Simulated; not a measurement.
Input

```
crystal:
  lattice:
    - [0.0, 4.2683495, 4.2683495]
    - [4.2683495, 0.0, 4.2683495]
    - [4.2683495, 4.2683495, 0.0]
  atoms:
    - { symbol: Ca, position: [0.5, 0.5, 0.5] }
    - { symbol: Zr, position: [0.0, 0.0, 0.0] }
    - { symbol: F, position: [0.76381211, 0.23618789, 0.23618789] }
    - { symbol: F, position: [0.23618789, 0.76381211, 0.76381211] }
    - { symbol: F, position: [0.23618789, 0.76381211, 0.23618789] }
    - { symbol: F, position: [0.76381211, 0.23618789, 0.76381211] }
    - { symbol: F, position: [0.23618789, 0.23618789, 0.76381211] }
    - { symbol: F, position: [0.76381211, 0.76381211, 0.23618789] }
basis:
  ecutwfc: 500
kpoints:
  mp_grid: { grid: [6, 6, 6] }
hamiltonian:
  xc: r2scan
scf:
  occupations: { method: gaussian, width: 0.02 }
output:
  forces: true
  stress: true
  eigenvalues: true
  write_density: true
  write_potential: true
  elf: true
  volumetric_format: npy
relax:
  adjacent_minimum: "off"
  f_tol: 0.01
  max_steps: 80
  cell: { stress_tol: 0.05 }
```

Launched as:

```sh
dft run input.yaml --threads 1 --pin off --max-ram 2560MiB --backend cpu --events-out ev --progress --plain --runs-dir out
```

Below, planes, directions and counts refer to the conventional cell (a = 8.53 Å, b = 8.53 Å, c = 8.53 Å, α = 90.00°, β = 90.00°, γ = 90.00°).

Space group Fm-3m; a structure from a database of computed crystals, not necessarily the ambient phase; started from the database_225 prototype, which need not be the ambient phase.

Computed with DFT r2SCAN, scalar-relativistic, plane waves, PAW.

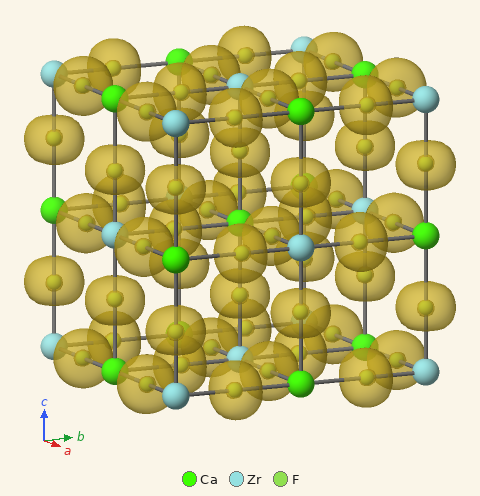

CaZrF$_{6}$. Isosurface of the electron localisation function at 0.65 (yellow), seen at an oblique angle. Core shells and regions of very low density are left out. Sticks mark near contacts.

In a PAW calculation such maps are meaningful between the atoms, not at the nuclei.

Q: Identify the bonds, lone pairs and shells in this picture.

A: The ELF exceeds this value in 24 regions wrapped around F (the valence shell of each), counted in one cell of 32 atoms. Any copies at cell faces, edges or corners count once. Along the contacts the grid gives the following. Zr–F (2.01 Å): the ELF peaks at about 0.80 in the valence shell of F, 0.6 Å from its nucleus, and drops to about 0.15 between the two atoms: no shared electron pair shows on this line. Ca–F (2.25 Å): the ELF is about 0.05 at the midpoint: a largely ionic contact.

Q: Does the calculation give a band gap?

A: It is gapped, with a Kohn–Sham gap of 7.7 eV on the k-point mesh, an upper bound to the gap of this method.

Cost: the r2SCAN cell relaxation behind this (8 atoms in its input) took 39 s of wall time on one thread of Intel Xeon Platinum 8259CL (Skylake/Cascade Lake), with a peak memory of 0.92 GiB. The host was shared, so the time is rough. The program was a development build.
